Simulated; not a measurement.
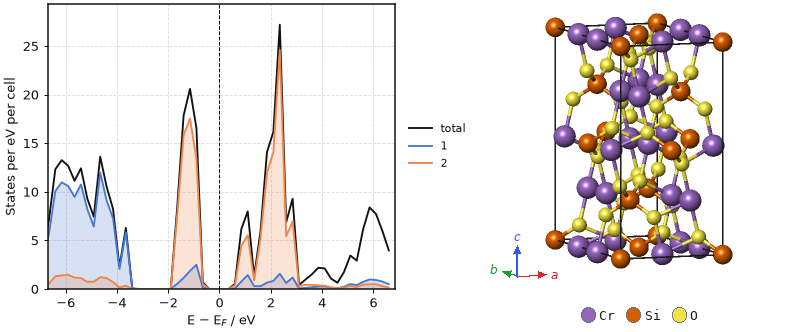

Density of states, beside the structure. Energies are counted from the Fermi level. The partial curves are projected on Löwdin-orthogonalised atomic shells.

Calculation on Cr₂SiO₄, space group Fddd (No. 70), 14 atoms in the cell.

DFT with PBE, PAW plane waves, spin-polarised, 4×4×4 k mesh, Fermi-Dirac smearing of 0.1 eV.

### The numbered curves are projections. Which is which? The candidates: Cr 3d, O 2p.

1 is O 2p; 2 is Cr 3d.

### Is there a gap at the Fermi level, and how wide?

There is a gap; over the k points computed it is 1.32 eV.

This magnetic state lies 4 meV an atom above the lowest one found. The atoms aren't at rest in this cell (largest force 0.5 eV/Å), so the relaxed material can differ.

Cost: the run behind this (14 atoms in its input) took 78 s on 2 threads (processor not recorded). The program was a development build.
